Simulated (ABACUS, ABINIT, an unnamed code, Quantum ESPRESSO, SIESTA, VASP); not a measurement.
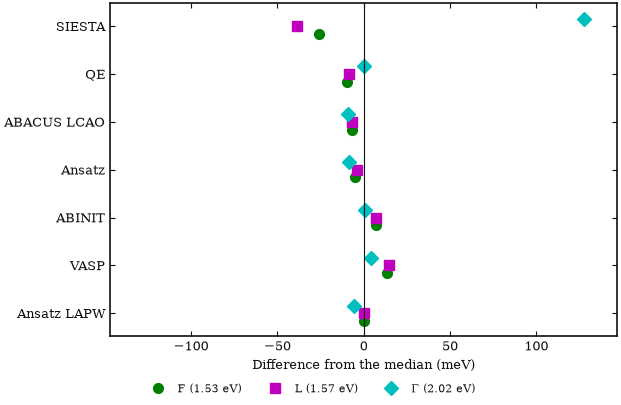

Lowest conduction level at each named k point, counted from the valence-band top at Z, for MoS2, space group R3m, 3 atoms in the primitive cell; a = 3.160 Å, c = 18.450 Å (hexagonal axes). Seven runs by six programs used PBE (no spin polarisation, no spin-orbit coupling) on the same cell and 10×10×10 k mesh. The plot shows each result less the median of the plane-wave and all-electron runs, which the legend gives. In reduced coordinates of the cell that was run, F is (0.5, 0.5, 0), L is (0.5, 0, 0) and Z is (0.5, 0.5, 0.5). The cell is at 5 GPa in the unnamed code. The smallest gap over all k points computed is less than these values: 0.95 eV in the unnamed code, from the valence top at Z to the conduction bottom at a point off the named ones.

How well do the programs agree?

The plane-wave and all-electron programs (unnamed code, Quantum ESPRESSO, ABINIT, VASP and unnamed-code LAPW) agree within 24 meV at these points.

```
         program          kind  valence electrons  F (eV)  L (eV)  Γ (eV)
    unnamed LAPW  all-electron                  –   1.527   1.572   2.017
            VASP   plane waves                 26   1.541   1.587   2.027
          ABINIT   plane waves                 26   1.534   1.579   2.023
         unnamed   plane waves                 26   1.522   1.568   2.014
     ABACUS LCAO   local basis                 26   1.520   1.565   2.014
Quantum ESPRESSO   plane waves                 26   1.518   1.564   2.023
          SIESTA   local basis                 26   1.502   1.534   2.151
```

Settings. all-electron LAPW, Fermi-Dirac smearing of 0.05 eV (unnamed code). VASP PAW PBE potentials, release 64 (Mo_sv, S), 520 eV cutoff, Fermi-Dirac smearing of 0.05 eV (VASP 6.6.1). JTH PAW PBE v2.0, 544 eV cutoff, Fermi-Dirac smearing of 0.05 eV (ABINIT). Unnamed-code PAW, 420 eV cutoff, Fermi-Dirac smearing of 0.05 eV (unnamed code). PseudoDojo NC SR 0.4.1 PBE standard, TZDP LCAO (the cutoffs set its grid) basis, Fermi-Dirac smearing of 0.05 eV (ABACUS). SSSP 1.3 efficiency PBE, 816 eV cutoff, Fermi-Dirac smearing of 0.05 eV (Quantum ESPRESSO 7.5). PseudoDojo 0.4 standard (PBE files), Fermi-Dirac smearing of 0.05 eV (SIESTA 5.4.2).

Spin-orbit coupling is left out, which matters for Mo. LDA, GGA and most meta-GGA functionals understate gaps. SIESTA and ABACUS LCAO: the basis of atomic orbitals isn't converged, which shifts gaps and empty levels. ABACUS LCAO: the atomic orbitals were generated for these runs and aren't a published set.

Wall-clock times with 3 atoms in the input: PBE single point in the unnamed code, 7.1 s on one thread; PBE band structure in the unnamed code, 65 s on 2 threads. The times give a sense of scale. The hosts were shared, and the unnamed code was a development build.
